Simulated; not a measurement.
Input of the run:

```yaml
crystal:
  lattice:
    - [-2.80955, 2.80955, 5.513]
    - [2.80955, -2.80955, 5.513]
    - [2.80955, 2.80955, -5.513]
  atoms:
    - { symbol: Se, position: [0.12562, 0.625, 0.00062] }
    - { symbol: Se, position: [0.875, 0.87438, 0.49938] }
    - { symbol: Se, position: [0.62438, 0.125, 0.99938] }
    - { symbol: Se, position: [0.375, 0.37562, 0.50062] }
    - { symbol: Ga, position: [0.25, 0.75, 0.5] }
    - { symbol: Ga, position: [0.5, 0.5, 0.0] }
    - { symbol: Cu, position: [0.75, 0.25, 0.5] }
    - { symbol: Cu, position: [0.0, 0.0, 0.0] }
hamiltonian:
  xc: r2scan
  pseudopotentials: { kind: paw }
kpoints:
  mp_grid: { grid: [7, 7, 7] }
  band_path:
    path:
      - [[0.0, 0.0, 0.0], [0.0, 0.0, 0.5], [-0.1298576533, 0.1298576533, 0.5], [-0.3149288266, 0.3149288266, 0.3149288266], [0.0, 0.0, 0.0], [0.5, 0.5, -0.5], [0.3149288266, 0.6850711734, -0.3149288266], [0.0, 0.5, 0.0], [0.25, 0.25, 0.25], [0.5, 0.5, -0.1298576533], [0.5, 0.5, -0.5]]
      - [[0.0, 0.0, 0.5], [0.25, 0.25, 0.25]]
    npoints: 10
scf:
  occupations: { method: fermi_dirac, width: 0.05 }
  n_extra_bands: 20
output:
  forces: true
  stress: true
  eigenvalues: true
  fatbands: false
  write_density: true
  write_potential: true
  elf: true
  volumetric_format: npy
```

System: chalcopyrite-type GaCuSe$_{2}$, space group I-42d, 8 atoms in the primitive cell.

Method: r2SCAN, built-in PAW, no spin polarisation, no spin-orbit coupling, 7×7×7 k mesh, 500 eV cutoff, Fermi-Dirac smearing of 0.05 eV.

What will the band structure and density of states look like? The path is Γ–X–Y–Σ–Γ–Z–Σ1–N–P–Y1–Z|X–P.

The bands leave a gap. The gap along this path is 0.63 eV and direct: both edges lie at Γ. The top valence level at Γ is a single band, not degenerate (spin aside). The next level lies only 0.13 eV lower. The top valence band spans 0.9 eV and the lowest conduction band 1.8 eV. The direct gaps are 2.45 eV at Y, 2.55 eV at P and 2.45 eV at Y1.

Spin-orbit coupling is left out, which matters for Se. The PAW data sets were made with another functional. LDA, GGA and most meta-GGA functionals understate gaps. In reduced coordinates of the cell that was run, X is (0, 0, 0.5), Y is (−0.13, 0.13, 0.5), Σ is (−0.315, 0.315, 0.315), Z is (0.5, 0.5, −0.5), Σ1 is (0.315, 0.685, −0.315), N is (0, 0.5, 0), P is (0.25, 0.25, 0.25) and Y1 is (0.5, 0.5, −0.13).

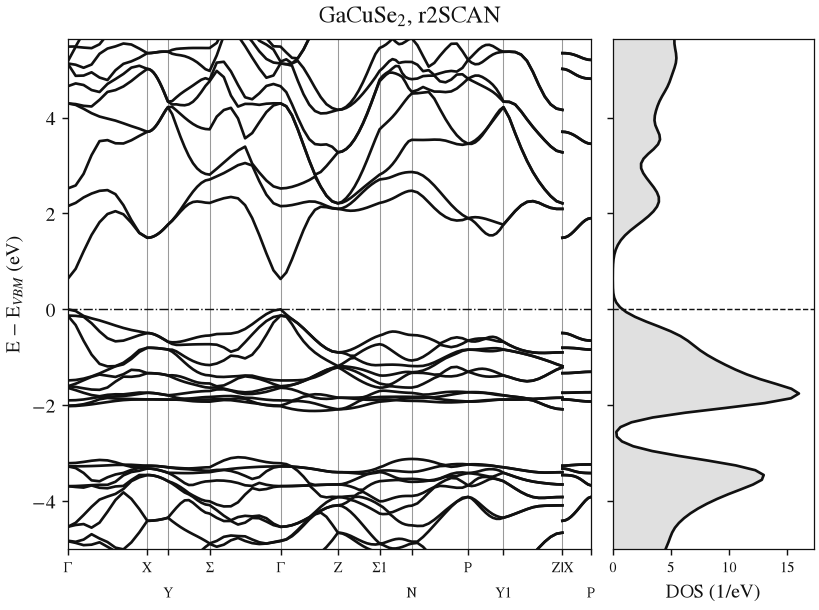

Band structure and density of states. Energies are counted from the top of the valence band. The DOS curve is built from the levels of the k mesh with Gaussians 0.55 eV wide, which also blur the band edges; ripples of that width can come from the mesh.

The r2SCAN band structure behind this (8 atoms in its input) took 69 s of wall time on 4 threads of Intel Xeon Platinum 8259CL (Skylake/Cascade Lake), with a peak memory of 2 GiB. Launch command: `dft run input.yaml --threads 4 --pin off --max-ram 11264MiB --backend cpu --events-out ev --progress --plain --runs-dir out`. The host was shared with other jobs. The program was a development build.
